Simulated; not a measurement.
# NaFeO2 (R-3m): a series of runs

Aim: see how the results for NaFeO2 move with the level of theory and the settings. Levels: BLYP, PBE. Tasks: relaxation of cell and atoms, single point.

Program: an electronic-structure code. These are calculated values, not measurements. Logs are shortened: lines on timing, memory, paths and dates and some standing lists are left out, and cuts for length are marked.

### 1 Starting point

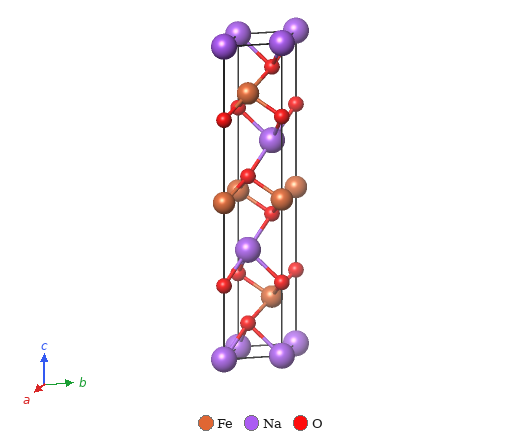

The structure, seen slightly off an axis (iron orange, sodium purple, oxygen red).

The cell is a database's computed one.

### 2 Relaxation of cell and atoms, BLYP, collinear spin, ferromagnetic start

Input file input.yaml:

```yaml
crystal:
  lattice:
    - [1.5090029946, 0.8712232851, 5.337054717]
    - [-1.5090029946, 0.8712232851, 5.337054717]
    - [0.0, -1.7424465703, 5.337054717]
  atoms:
    - { symbol: Fe, position: [0.5, 0.5, 0.5], spin: 3.0 }
    - { symbol: Na, position: [0.0, 0.0, 0.0] }
    - { symbol: O, position: [0.23486116, 0.23486116, 0.23486116] }
    - { symbol: O, position: [0.76513884, 0.76513884, 0.76513884] }
hamiltonian:
  xc: blyp
  pseudopotentials: { kind: paw }
magnetization:
  spin_polarized: true
kpoints:
  mp_grid: { grid: [10, 10, 10] }
scf:
  occupations: { method: fermi_dirac, width: 0.05 }
output:
  forces: true
  stress: true
relax:
  f_tol: 0.01
  max_steps: 40
  cell: { stress_tol: 0.05 }
```

Potentials or basis: built-in PAW.

Run with:

```sh
$ dft run input.yaml --threads 2 --pin off --max-ram 5632MiB --backend cpu --events-out ev --progress --plain --runs-dir out
```

What it wrote:

```text
Warning: RAYON_NUM_THREADS=2 ignored (pool sized by the plan → 2); use --threads N
basis.fft_grid_basis auto: the FFT boxes are laid along the combinations [[1, 0, -1], [0, 1, -1], [0, 0, 1]] of the cell's own vectors, 3.018, 3.018 and 5.614 Å long. The dense box has 24×24×40 points. Along the cell's own vectors, as sized, it would have 40×40×40, 2.78 times as many. Of the 12 symmetry operations that the crystal satisfies within crystal.symmetry.tolerance (time reversal apart; of a slab, those that keep its plane) the dense box along the cell's own vectors carries 12, and the one as laid loses 8 of those. basis.fft_grid_basis: typed keeps the cell's own vectors: state it where this run's energies or levels are differenced outside the engine with another run's, or held beside a run that keeps those vectors.
Engine: dft, x86_64-unknown-linux-gnu
Pseudopotentials: kind: paw
Pseudopotential: Fe, paw, valence charge 16, recommended cutoff 420 eV (normal), Fe.paw
Pseudopotential: Na, paw, valence charge 9, recommended cutoff 420 eV (normal), Na.paw
Pseudopotential: O, paw, valence charge 6, recommended cutoff 420 eV (normal), O.paw
Functional definition: BLYP
  parameter beta = 0.0042
  parameter a = 0.04918
  parameter b = 0.132
  parameter c = 0.2533
  parameter d = 0.349
  exchange = b88_x(beta = beta)
  correlation = lyp_c(a = a, b = b, c = c, d = d)
Crystal: 4 atoms, lattice volume = 42.099 Å³
Basis set: ecut = 420 eV, 809 PW (Γ), FFT grids on a1−a3, a2−a3, a3, exchange–correlation on 48×48×80 points (8 copies of the dense FFT grid, shifted against one another)
Bands: 24, of which v1, the nominal top of the filled ones, is band 19 counted from 1 (18 counted from 0)
Symmetry: 12 space group operations
Space group: R-3m (ITA 166), of the structure as read, at distance tolerance 3.5e-5 Å
Magnetic group: BNS 166.97 (UNI 1327), of the structure as read, at distance tolerance 3.5e-5 Å
k-points: 116 of 1000
Non-local potential: Fe, projectors of the file, l = 0: 3, l = 1: 2, l = 2: 3, l = 3: 1
Non-local potential: Na, projectors of the file, l = 0: 3, l = 1: 2, l = 2: 1
Non-local potential: O, projectors of the file, l = 0: 2, l = 1: 2, l = 2: 1
PAW form: soft (Blöchl's): semilocal exchange-correlation on the pseudo side does not see the compensation charge
PAW frozen core: Fe, regenerated for the run's functional, and the local potential with it (the file was generated under x = pbe(κ = 0.804, μ = 0.2195149727645171), c = pbe(β = 0.06672455060314922))
PAW frozen core: Na, regenerated for the run's functional, and the local potential with it (the file was generated under x = pbe(κ = 0.804, μ = 0.2195149727645171), c = pbe(β = 0.06672455060314922))
PAW frozen core: O, regenerated for the run's functional, and the local potential with it (the file was generated under x = pbe(κ = 0.804, μ = 0.2195149727645171), c = pbe(β = 0.06672455060314922))
PAW one-centre angular grid: Fe, 590 points (default); XC on 64 Gauss nodes
PAW one-centre angular grid: Na, 110 points (default); XC on 96 Gauss nodes
PAW one-centre angular grid: O, 110 points (default); XC on 64 Gauss nodes
Initial density: superposition of atomic densities (chi_scale 0.1, normalization cell, long waves kept (reshape's long-wave potential 0.11 eV rms))
Starting moments: Σ|m| = 3 μB on 1 of 4 sites
Initial wavefunctions: pseudopotential atomic-orbital guess
Functional: x = b88, c = lyp
SCF iter   1: F=—  HF=-7117.447283 eV  |F-HF|=—  |Δ(HF+E_count)|=         —  Δρ=7.33e-2 (↑7.33e-2 ↓4.47e-2)  dr2=3.38e0  dr2_m=3.49e-1  M=3.206 μB ∫|m|=3.207 μB  β_m=0.30  ethr=3.10e-3  ⟨swp⟩=5.3  Hψ=21163  notcnv=0
Mixer restart at iter 1: flushing history
preconditioner: auto → Kerker (q_TF=auto, 2.670 Å⁻¹)  [metal: Δε(μ)=0.001 eV  Ē_g=15.694 eV  σ=0.050 eV  W_gap=0.00  n_scr=16 (ndim 8)  ℏωp=29.7 eV  f_vac=0.000  D(μ)=4.88/eV (n_scr^D=60)]
spin=Collinear: Kerker preconditioning applied to the charge; magnetization (m = ρ↑ − ρ↓) channel mixes plain (no charge-response kernel on spin).
SCF iter   2: F=—  HF=-7117.245037 eV  |F-HF|=—  |Δ(HF+E_count)|=   2.02e-1  Δρ=4.02e-2 (↑4.02e-2 ↓3.02e-2)  dr2=1.07e0  dr2_m=2.17e-1  M=3.314 μB ∫|m|=3.316 μB  β_m=0.44  ethr=3.10e-3  ⟨swp⟩=2.9  Hψ=12235  notcnv=0  defer=105
SCF iter   3: F=—  HF=-7117.123998 eV  |F-HF|=—  |Δ(HF+E_count)|=   1.21e-1  Δρ=2.02e-2 (↑2.02e-2 ↓1.73e-2)  dr2=3.71e-1  dr2_m=8.09e-2  M=3.438 μB ∫|m|=3.441 μB  β_m=0.64  ethr=2.89e-3  ⟨swp⟩=2.1  Hψ=9639  notcnv=0  defer=110
SCF iter   4: F=—  HF=-7117.072132 eV  |F-HF|=—  |Δ(HF+E_count)|=   5.19e-2  Δρ=1.07e-2 (↑6.43e-3 ↓1.07e-2)  dr2=9.77e-2  dr2_m=1.74e-2  M=3.673 μB ∫|m|=3.680 μB  β_m=0.81  ethr=1.00e-3  ⟨swp⟩=2.7  Hψ=10626  notcnv=0  defer=110
SCF iter   5: F=—  HF=-7117.139755 eV  |F-HF|=—  |Δ(HF+E_count)|=         —  Δρ=3.35e-2 (↑3.05e-2 ↓3.35e-2)  dr2=1.01e-1  dr2_m=3.63e-1  M=4.469 μB ∫|m|=4.472 μB  β_m=0.81  ethr=2.64e-4  ⟨swp⟩=2.4  Hψ=8503  notcnv=0  defer=116
Mixer restart at iter 5: flushing history
SCF iter   6: F=—  HF=-7117.134286 eV  |F-HF|=—  |Δ(HF+E_count)|=   5.47e-3  Δρ=1.69e-2 (↑1.69e-2 ↓1.57e-2)  dr2=3.21e-2  dr2_m=9.29e-2  M=4.664 μB ∫|m|=4.668 μB  β_m=0.91  ethr=2.64e-4  ⟨swp⟩=2.4  Hψ=9265  notcnv=0  defer=116
SCF iter   7: F=—  HF=-7117.130378 eV  |F-HF|=—  |Δ(HF+E_count)|=   3.91e-3  Δρ=6.83e-3 (↑6.83e-3 ↓2.51e-3)  dr2=2.81e-2  dr2_m=3.01e-3  M=4.788 μB ∫|m|=4.794 μB  β_m=0.74  ethr=8.67e-5  ⟨swp⟩=2.5  Hψ=12016  notcnv=0  defer=116
[... 97 lines left out ...]
Crystal: 4 atoms, lattice volume = 45.023 Å³
iter 1 solved again at ethr=1.87e-9 eV; its pass at ethr=3.10e-3 eV (dr2=6.90e-7 eV) is discarded
SCF iter   1: F=—  HF=-7117.194132 eV  |F-HF|=—  |Δ(HF+E_count)|=         —  Δρ=3.13e-5 (↑2.56e-5 ↓3.13e-5)  dr2=6.98e-7  dr2_m=2.24e-7  M=4.911 μB ∫|m|=4.919 μB  β_m=0.65  ethr=1.87e-9  ⟨swp⟩=2.0  Hψ=26561  notcnv=0
preconditioner: auto → none  [metal: Δε(μ)=0.013 eV  Ē_g=14.901 eV  σ=0.050 eV  W_gap=0.06  n_scr=2 (ndim 8)  ℏωp=28.8 eV  f_vac=0.066  D(μ)=1.26/eV (n_scr^D=2)]
SCF iter   2: F=—  HF=-7117.194133 eV  |F-HF|=—  |Δ(HF+E_count)|=   3.30e-7  Δρ=1.45e-5 (↑1.45e-5 ↓1.15e-5)  dr2=2.96e-7  dr2_m=2.35e-8  M=4.911 μB ∫|m|=4.919 μB  β_m=0.41  ethr=1.87e-9  ⟨swp⟩=2.0  Hψ=8526  notcnv=0
SCF iter   3: F=—  HF=-7117.194133 eV  |F-HF|=—  |Δ(HF+E_count)|=   5.27e-8  Δρ=8.02e-6 (↑8.02e-6 ↓6.96e-6)  dr2=1.30e-8  dr2_m=1.62e-8  M=4.911 μB ∫|m|=4.919 μB  β_m=0.53  ethr=8.01e-10  ⟨swp⟩=2.0  Hψ=7524  notcnv=0
SCF iter   4: F=—  HF=-7117.194133 eV  |F-HF|=—  |Δ(HF+E_count)|=   1.31e-7  Δρ=4.60e-6 (↑2.38e-6 ↓4.60e-6)  dr2=9.73e-9  dr2_m=3.41e-9  M=4.911 μB ∫|m|=4.919 μB  β_m=0.61  ethr=3.52e-11  ⟨swp⟩=2.0  Hψ=8646  notcnv=0
SCF iter   5: F=—  HF=-7117.194133 eV  |F-HF|=—  |Δ(HF+E_count)|=   3.56e-8  Δρ=3.30e-6 (↑2.78e-6 ↓3.30e-6)  dr2=1.44e-9  dr2_m=3.67e-9  M=4.911 μB ∫|m|=4.919 μB  β_m=0.80  ethr=2.63e-11  ⟨swp⟩=2.0  Hψ=8711  notcnv=0
SCF iter   6: F=-7117.194133 eV  HF=-7117.194133 eV  |F-HF|=4.14e-9  |Δ(HF+E_count)|=   1.38e-8  Δρ=1.99e-6 (↑1.67e-6 ↓1.99e-6)  dr2=4.34e-9  dr2_m=2.60e-10  M=4.911 μB ∫|m|=4.919 μB  ethr=3.90e-12  ⟨swp⟩=2.0  Hψ=18853  notcnv=0
SCF 8 converged in 6 iterations: F = -7117.194133 eV  dr2 = 4.34e-9
relax step   8: F+E_penalty+E_count = -7117.19413274 eV  Δ(F+E_penalty+E_count) = +8.793e-5 eV  max|allowed force component| = 3.140e-4 eV/Å  Δτ_max = 0.0002 Å  P = +0.001 GPa  Ω = 45.023 Å³  energy of the carried Pulay correction = -9.995e-4 eV  (6 SCF iters, dr2 threshold 6.58e-9 eV, accepted)
iter 1 solved again at ethr=6.08e-8 eV; its pass at ethr=3.10e-3 eV (dr2=2.25e-5 eV) is discarded
SCF iter   1: F=—  HF=-7117.192594 eV  |F-HF|=—  |Δ(HF+E_count)|=         —  Δρ=3.17e-4 (↑3.17e-4 ↓1.80e-4)  dr2=3.05e-6  dr2_m=2.46e-6  M=4.912 μB ∫|m|=4.919 μB  β_m=0.65  ethr=6.08e-8  ⟨swp⟩=3.0  Hψ=36120  notcnv=0
SCF iter   2: F=—  HF=-7117.194795 eV  |F-HF|=—  |Δ(HF+E_count)|=   2.20e-3  Δρ=1.15e-4 (↑1.15e-4 ↓6.72e-5)  dr2=1.40e-6  dr2_m=2.99e-7  M=4.912 μB ∫|m|=4.919 μB  β_m=0.52  ethr=8.24e-9  ⟨swp⟩=2.0  Hψ=8718  notcnv=0
SCF iter   3: F=—  HF=-7117.195031 eV  |F-HF|=—  |Δ(HF+E_count)|=   2.36e-4  Δρ=5.67e-5 (↑5.67e-5 ↓3.25e-5)  dr2=1.24e-7  dr2_m=7.77e-8  M=4.912 μB ∫|m|=4.919 μB  β_m=0.53  ethr=3.80e-9  ⟨swp⟩=2.0  Hψ=8008  notcnv=0
SCF iter   4: F=—  HF=-7117.195113 eV  |F-HF|=—  |Δ(HF+E_count)|=   8.16e-5  Δρ=4.82e-6 (↑2.61e-6 ↓4.82e-6)  dr2=7.69e-9  dr2_m=3.57e-9  M=4.912 μB ∫|m|=4.919 μB  β_m=0.59  ethr=3.35e-10  ⟨swp⟩=2.0  Hψ=8829  notcnv=0
SCF iter   5: F=—  HF=-7117.195113 eV  |F-HF|=—  |Δ(HF+E_count)|=   8.41e-8  Δρ=3.17e-6 (↑3.17e-6 ↓1.80e-6)  dr2=1.02e-9  dr2_m=2.22e-9  M=4.911 μB ∫|m|=4.919 μB  β_m=0.70  ethr=2.08e-11  ⟨swp⟩=2.0  Hψ=9766  notcnv=0
SCF iter   6: F=—  HF=-7117.195126 eV  |F-HF|=—  |Δ(HF+E_count)|=   1.29e-5  Δρ=1.54e-6 (↑1.54e-6 ↓1.49e-6)  dr2=1.33e-9  dr2_m=4.90e-10  M=4.911 μB ∫|m|=4.919 μB  β_m=0.63  ethr=2.75e-12  ⟨swp⟩=3.0  Hψ=11485  notcnv=0
SCF iter   7: F=—  HF=-7117.195126 eV  |F-HF|=—  |Δ(HF+E_count)|=   2.76e-9  Δρ=6.90e-7 (↑6.90e-7 ↓4.84e-7)  dr2=2.04e-10  dr2_m=8.17e-11  M=4.911 μB ∫|m|=4.919 μB  β_m=0.81  ethr=2.75e-12  ⟨swp⟩=2.0  Hψ=8949  notcnv=0
SCF iter   8: F=—  HF=-7117.195126 eV  |F-HF|=—  |Δ(HF+E_count)|=  8.93e-10  Δρ=1.40e-7 (↑7.58e-8 ↓1.40e-7)  dr2=5.38e-12  dr2_m=3.60e-12  M=4.911 μB ∫|m|=4.919 μB  β_m=0.85  ethr=1.00e-12  ⟨swp⟩=2.0  Hψ=8849  notcnv=0
SCF iter   9: F=-7117.195126 eV  HF=-7117.195126 eV  |F-HF|=1.09e-11  |Δ(HF+E_count)|=  3.00e-11  Δρ=1.80e-7 (↑5.47e-8 ↓1.80e-7)  dr2=1.59e-11  dr2_m=5.10e-12  M=4.911 μB ∫|m|=4.919 μB  ethr=1.00e-12  ⟨swp⟩=2.5  Hψ=16729  notcnv=0
SCF 9 converged in 9 iterations: F = -7117.195126 eV  dr2 = 1.59e-11
relax step   9: F+E_penalty+E_count = -7117.19512560 eV  Δ(F+E_penalty+E_count) = -9.929e-4 eV  max|allowed force component| = 3.160e-4 eV/Å  Δτ_max = 0.0000 Å  P = +0.015 GPa  Ω = 45.023 Å³  stress off target by 1.58e-2 GPa  SCF on the basis re-selected at this cell (its energy is not comparable with the rows above)  (9 SCF iters)
basis re-selected at this cell: Δ(F+E_penalty+E_count) = -9.929e-4 eV, ΔP = +0.014 GPa vs the last step (what re-selecting the basis moved, of the pressure what is left beyond the Pulay correction that the steps carried, after the strain that the cell walked since its last selection, with what the two solves' SCF thresholds leave and, on support functions, any second-order correction that the steps lacked; it is no measure of the basis error at this ecutwfc). This SCF's stress stands 1.58e-2 GPa from its target on what of the cell is left free (relax.cell.stress_tol is 5.00e-2 GPa) and its largest allowed force component is 3.16e-4 eV/Å (relax.f_tol is 1.00e-2 eV/Å): within both
SCF converged after 9 iterations
Magnetization: 4.9115 μB (20.9557 up, 16.0443 down)
Absolute magnetization: 4.9190 μB (∫|ρ↑−ρ↓|, with the PAW one-centre terms)
Spin contamination: 0.0088 ħ² per cell (⟨S²⟩ above its minimum at these occupations)
Per-site moments (μB) at R_I (Å): [(3.7923710014173118, 0.8661113143005374), (0.008456949089914892, 0.9928680449917798), (0.38819941858343543, 0.8661113143005378), (0.38819941858343543, 0.8661113143005374)]
Free energy (F): -7117.195126 eV
Harris-Foulkes:  -7117.195126 eV  (|F-HF|=1.09e-11)
Internal energy: -7117.183873 eV  (E = F + TS)
E sigma→0 (E₀):  -7117.189499 eV
Entropy (-TS):   -0.011252 eV (-2.813 meV/atom)
Fermi energy:    8.817065 eV
--- Per-component energies (eV) ---
  E_band       = -538.964262
  E_kinetic    = 806.042974
  E_local      = -4619.867203  (includes V_loc(G=0)·N_el)
  E_nonlocal   = 436.032679
  E_hartree    = 1814.552405
  E_xc         = -298.303135
  E_vxc        = -381.154242  (∫ρ·V_xc dr)
  E_paw        = -1965.066090  (= ΣΔE_a)
  E_vpaw       = -409.128424  (= ΣTr[D̂ρ^β])
  E_aug_tail   = 0.005379  (compensation charges beyond the density's cutoff)
  E_ewald      = -3290.598844
  E_core_change = 0.017961  (= ΣΔE_core)
  E_smearing   = -0.011252  (= −TS)
  E_closure    = -0.000000  (closes the sum)
  Σ components = -7117.195126   (vs F -7117.195126, Δ=0.00e0)
--- Forces (eV/Å), atoms counted from 1 ---
  atom   1  Fe     0.00000000     0.00000000    -0.00000000
  atom   2  Na     0.00000000     0.00000000    -0.00000000
  atom   3  O      0.00000000    -0.00000000     0.00031596
  atom   4  O     -0.00000000     0.00000000    -0.00031596
  max |Σ_I F_I| component: 8.67e-19 eV/Å
--- Stress (GPa, compression-positive) ---
        0.015217       0.000000      -0.000000
        0.000000       0.015217      -0.000000
       -0.000000      -0.000000       0.015781
  P = ⅓ Tr σ = 0.0154 GPa (0.154 kbar)
--- Relaxed structure (7 steps of the walk, 7 accepted, 2 SCFs on fresh bases) ---
  F+E_penalty+E_count = -7117.19512560 eV   max|allowed force component| = 3.160e-4 eV/Å   (the final SCF, on the basis selected at the relaxed cell)
  cell:  # Å, volume = 45.0227 Å³
    - [1.5435913249678601, 0.8911928669719306, 5.454763853460212]
    - [-1.5435913249678601, 0.8911928669719306, 5.454763853460212]
    - [-3.2560382775479415e-34, -1.782385733994964, 5.454763853451864]
  atoms:
    - { symbol: Fe, position: [0.5, 0.5, 0.49999999999999994] }
    - { symbol: Na, position: [4.0272139178899625e-20, 4.027213917889963e-20, 4.027213917741108e-20] }
    - { symbol: O, position: [0.23448597350907507, 0.23448597350907507, 0.23448597350907505] }
    - { symbol: O, position: [0.7655140264909249, 0.7655140264909249, 0.7655140264909249] }
```

It took 61 s on 2 threads of Intel Xeon Platinum 8259CL at 2.50GHz (Skylake/Cascade Lake), shared host; peak memory 0.56 GiB.

Results:

| Quantity | Value |
| --- | --- |
| Free energy | -7117.1951 eV |
| Relaxed volume | 11.26 Å³/atom |
| Relaxed cell | a = 5.739 Å, b = 5.739 Å, c = 5.739 Å, α = 31.21°, β = 31.21°, γ = 31.21° |
| Space group after relaxing (to 0.05 Å) | R-3m (No. 166) |
| Energy gained by relaxing | 18.7 meV/atom |
| Ionic steps | 9 |
| Pressure after relaxing | 0.0 GPa |
| Net moment | 4.91 μB per cell |
| Absolute moment | 4.92 μB per cell |
| Site moments | Fe +3.79; Na +0.01; O +0.39 μB |

Step by step:
```csv
step,energy change (eV),largest force (eV/Å),volume (Å³)
1,0.0000,0.3131,42.10
2,-0.0489,0.1577,43.53
3,-0.0586,0.0127,44.74
4,-0.0585,0.0026,44.78
5,-0.0585,0.0006,44.78
6,-0.0743,0.0003,44.78
7,-0.0738,0.0002,45.00
8,-0.0737,0.0003,45.02
9,-0.0747,0.0003,45.02
```

Final structure:
```xyz
4
Lattice="1.5436 0.8912 5.4548 -1.5436 0.8912 5.4548 0.0000 -1.7824 5.4548" Properties=species:S:1:pos:R:3 pbc="T T T"
Fe    0.0000    0.0000    8.1821
Na    0.0000    0.0000    0.0000
O     0.0000    0.0000    3.8372
O     0.0000    0.0000   12.5271
```

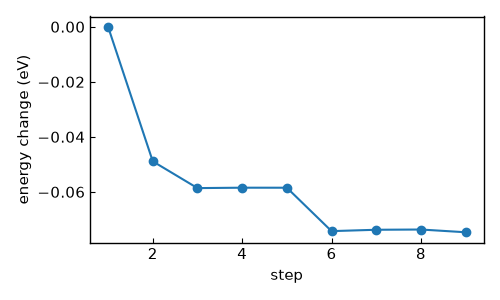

Energy along the run.

Caveat: the plane-wave basis is chosen anew once the cell has moved, so the energies of steps on either side of that aren't comparable; the pressure holds a Pulay correction of +0.7 GPa for the finite cutoff; a cell with one magnetic atom can't hold antiferromagnetic order, which such compounds often take; the PAW data sets come from PBE, with cores solved anew for the run's functional, which leaves a small shift of forces and pressure.

### 3 Single point, PBE, collinear spin, ferromagnetic start

input.yaml: that of step 2 with these lines changed.

```diff
@@ -11,3 +11,3 @@
 hamiltonian:
-  xc: blyp
+  xc: pbe
   pseudopotentials: { kind: paw }
@@ -18,3 +18,3 @@
 scf:
-  occupations: { method: fermi_dirac, width: 0.05 }
+  occupations: { method: gaussian, width: 0.012 }
 output:
@@ -22,5 +22,2 @@
   stress: true
-relax:
-  f_tol: 0.01
-  max_steps: 40
-  cell: { stress_tol: 0.05 }
+  eigenvalues: true
```

Potentials or basis: built-in PAW.

Run with:

```sh
$ dft run input.yaml --threads 2 --pin off --max-ram 5632MiB --backend cpu --events-out ev --progress --plain --runs-dir out
```

It took 10 s on 2 threads of Intel Xeon Platinum 8259CL at 2.50GHz (Skylake/Cascade Lake), shared host; peak memory 0.52 GiB.

It converged, with:

```
Free energy            : -7102.1952 eV
Pressure               : 5.5 GPa
Largest force          : 0.188 eV/Å
Band gap on the k mesh : none (metal or under the smearing width)
Net moment             : 4.91 μB per cell
Absolute moment        : 4.92 μB per cell
Site moments           : Fe +3.79; Na +0.01; O +0.37 μB
```

Forces in eV/Å, atoms in the order of the input:
```
Fe   0.000  0.000  0.000
Na   0.000  0.000  0.000
O    0.000  0.000  0.188
O    0.000  0.000 -0.188
```

Stress tensor (GPa, compression positive):
```
5.47 0.00 0.00
0.00 5.47 0.00
0.00 0.00 5.60
```

Levels at points of the mesh, in eV from the Fermi level:
Spin up:
```tsv
k point	band 19	band 20	band 21	band 22	band 23	band 24
(0.00, 0.00, 0.00)	-2.07	0.02	0.02	3.05	6.83	9.07
(0.00, 0.00, -0.50)	-2.94	-0.63	-0.09	8.32	8.43	9.36
(0.00, -0.50, -0.50)	-3.03	-0.41	-0.07	6.82	8.84	9.35
(-0.50, -0.50, -0.50)	-2.14	0.08	0.08	5.11	5.33	8.87
```
Spin down:
| k point | band 13 | band 14 | band 15 | band 16 | band 17 | band 18 | band 19 | band 20 |
| --- | --- | --- | --- | --- | --- | --- | --- | --- |
| (0.00, 0.00, 0.00) | -3.84 | -1.66 | -1.44 | -1.44 | 0.14 | 0.14 | 0.78 | 2.63 |
| (0.00, 0.00, -0.50) | -3.57 | -3.56 | -2.80 | -2.61 | 0.03 | 0.78 | 0.95 | 2.31 |
| (0.00, -0.50, -0.50) | -3.56 | -3.28 | -2.62 | -2.49 | -0.10 | 0.78 | 0.94 | 2.45 |
| (-0.50, -0.50, -0.50) | -3.81 | -2.95 | -1.51 | -1.51 | 0.14 | 0.14 | 0.83 | 2.68 |

Caveat: the pressure holds a Pulay correction of +0.6 GPa for the finite cutoff; a cell with one magnetic atom can't hold antiferromagnetic order, which such compounds often take; semilocal functionals often make such compounds metallic where correlation or magnetic order opens a gap, which also shifts bond lengths.
